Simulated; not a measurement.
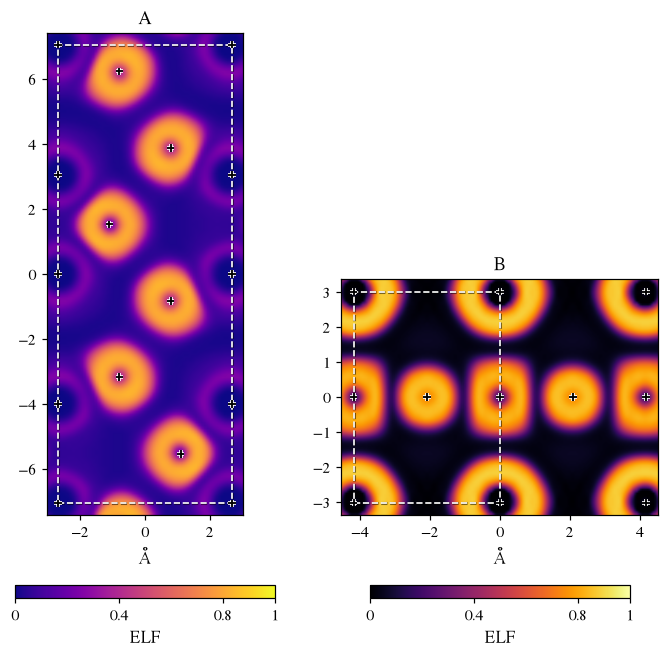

The ELF of 2 systems, each on a plane through atoms (crosses mark nuclei in the plane).

Theory: DFT, r2SCAN, plane waves, PAW.

System 1: BaHfO3, the (011) plane of the conventional cell. Space group P4/mmm; started from the cubic perovskite prototype, which need not be the ambient phase; changed on purpose from its base cell (uniaxial z strain +4.0%); computed pressure about −6 GPa in this cell.

```xyz
5
Lattice="4.1771 0.0000 0.0000 0.0000 4.1771 0.0000 0.0000 0.0000 4.3441" Properties=species:S:1:pos:R:3 pbc="T T T"
Ba    0.0000    0.0000    0.0000
Hf    2.0885    2.0885    2.1721
O     2.0885    2.0885    0.0000
O     2.0885    0.0000    2.1721
O     0.0000    2.0885    2.1721
```

System 2: In2O3, the (100) plane of the conventional cell. Space group R-3c; a cell that goes back to a database of computed crystals (as listed there, or changed since), not necessarily the ambient phase; started from the database structure prototype, which need not be the ambient phase; changed on purpose from its base cell (hydrostatic strain -3.0%); computed pressure about 20 GPa in this cell.

```
In O
1.0
     5.34258    0.00000    0.00000
    -2.67129    4.62681    0.00000
     0.00000    0.00000   14.12357
In O
12 18
Direct
  0.00000 0.00000 0.14170
  0.66667 0.33333 0.47504
  0.33333 0.66667 0.80837
  0.33333 0.66667 0.02496
  0.00000 0.00000 0.35830
  0.66667 0.33333 0.69163
  0.66667 0.33333 0.19163
  0.33333 0.66667 0.52496
  0.00000 0.00000 0.85830
  0.33333 0.66667 0.30837
  0.00000 0.00000 0.64170
  0.66667 0.33333 0.97504
  0.29511 0.29511 0.25000
  0.96177 0.62844 0.58333
  0.62844 0.96177 0.91667
  0.00000 0.70489 0.25000
  0.66667 0.03823 0.58333
  0.33333 0.37156 0.91667
  0.70489 0.00000 0.25000
  0.37156 0.33333 0.58333
  0.03823 0.66667 0.91667
  0.37156 0.03823 0.08333
  0.03823 0.37156 0.41667
  0.70489 0.70489 0.75000
  0.96177 0.33333 0.08333
  0.62844 0.66667 0.41667
  0.29511 0.00000 0.75000
  0.66667 0.62844 0.08333
  0.33333 0.96177 0.41667
  0.00000 0.29511 0.75000
```

> Which map belongs to which system?

Panel A is system 2, In2O3: the plane holds In and O. In–O (2.06 Å): the ELF peaks at about 0.80 in the valence shell of O, 0.6 Å from its nucleus, and is about 0.15 at the midpoint: no shared electron pair shows on this line. Panel B is system 1, BaHfO3: the plane holds Ba, Hf and O. Hf–O (2.09 Å): the ELF peaks at about 0.85 in the valence shell of O, 0.6 Å from its nucleus, and drops to about 0.15 between the two atoms: no shared electron pair shows on this line.

Timing: of two timed runs behind this (r2SCAN single point; inputs of 5 to 10 atoms), the shorter needed 6 s of wall time and the longer 11 s, on 2 threads of AMD EPYC 7R13 (Zen 3). Launch command: `dft run input.yaml --threads 2 --pin off --max-ram 29491MiB --backend cpu --events-out ev --progress --plain --runs-dir out`. The hosts were shared with other jobs. The program was a development build.
